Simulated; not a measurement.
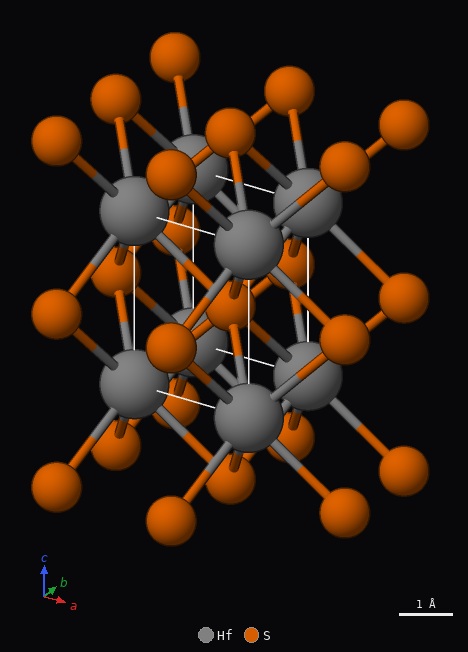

Reference structure: a symmetric starting cell of HfS. Style: ball-and-stick. Shown: the cell of the calculation, slightly off an axis.

These are results of an electronic-structure code, DFT PBEsol, scalar-relativistic, plane waves, PAW, not measurements. Set-up: plane-wave cutoff 420 eV; k-point mesh 15 × 15 × 12; occupations gaussian; smearing width 0.1 eV; no spin polarisation.

Change: The cell is strained by −5.2 % along c and +3.8 % across it (volume +2.1 %), the atoms keeping their fractional coordinates. No relaxation follows. The starting cell wasn't computed here and needn't be at equilibrium, so the pressure needn't be due to the change alone.

Question: Predict the response.

Answer: The pressure is −4.7 GPa (not all of it need come from the change, since the unchanged cell can be under pressure at this level too). The principal stresses (compression positive) are 4.8 GPa along c and −9.4 GPa across it. All forces vanish by symmetry. The space group stays P-6m2 (No. 187).

Drawn alike, the variant:

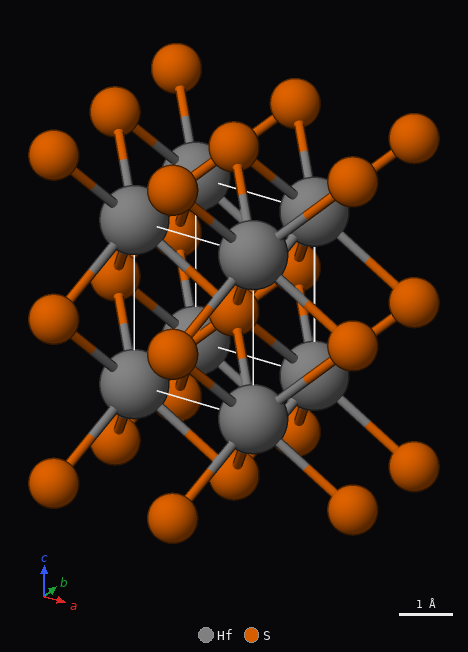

Timing: the PBEsol single point behind this (2 atoms in its input) needed 19 s on one thread (processor not recorded). The program was a development build.
